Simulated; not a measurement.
System: Ba₂NH, space group R-3m, 4 atoms in the primitive cell, relaxed with r2SCAN; a = 4.008 Å, c = 20.719 Å (hexagonal axes). Starting point: PBE, built-in PAW set, no spin polarisation, no spin-orbit coupling, 4×4×4 k mesh, 420 eV cutoff, fixed occupations. Many-body step: G0W0 with empty bands 218, screening cutoff 100 eV and frequency treatment contour deformation.

In PBE the smallest gap over these k points is 1.10 eV, with direct gaps of 1.39 eV at L, 1.42 eV at F and 1.85 eV at (0.25, −0.50, −0.25).

**What does G0W0 give?**

Over the k points that were corrected, the smallest gap goes from 1.10 eV in PBE ((0.25, −0.50, −0.25) to F) to 1.63 eV in G0W0 ((0.25, −0.50, −0.25) to F), a change of +0.53 eV (+49 %). Counted from the valence top, the lowest empty level moves by +0.52 eV at L, +0.53 eV at F and +0.55 eV at (0.25, −0.50, −0.25); over the 10 points that were corrected the shifts run from +0.50 to +0.61 eV: a spread of 0.11 eV on a mean of 0.55 eV, so one scissor shift describes this level only roughly. The quasiparticle weight (renormalisation factor) lies between 0.68 and 0.77 for the top filled and first empty levels.

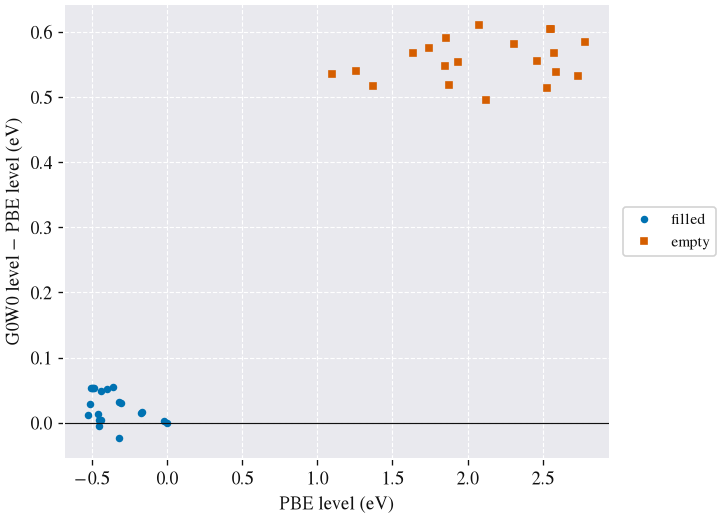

Change of each level from PBE to G0W0 against its PBE energy, both sets counted from their own valence top.

| k point | PBE direct gap (eV) | G0W0 direct gap (eV) |
| --- | --- | --- |
| L | 1.39 | 1.90 |
| F | 1.42 | 1.92 |
| (0.25, −0.50, −0.25) | 1.85 | 2.40 |

The k mesh is coarse (spacing up to 0.46 Å⁻¹), so the values aren't converged. Bands, cutoffs and mesh are finite, so these values aren't at the basis limit.

Time and hardware: the run behind this (4 atoms in its input) took 11 s of wall time on one NVIDIA H100 GPU, with 2 threads of AMD EPYC 7R13 (Zen 3). The host was shared with other jobs. The program was a development build.
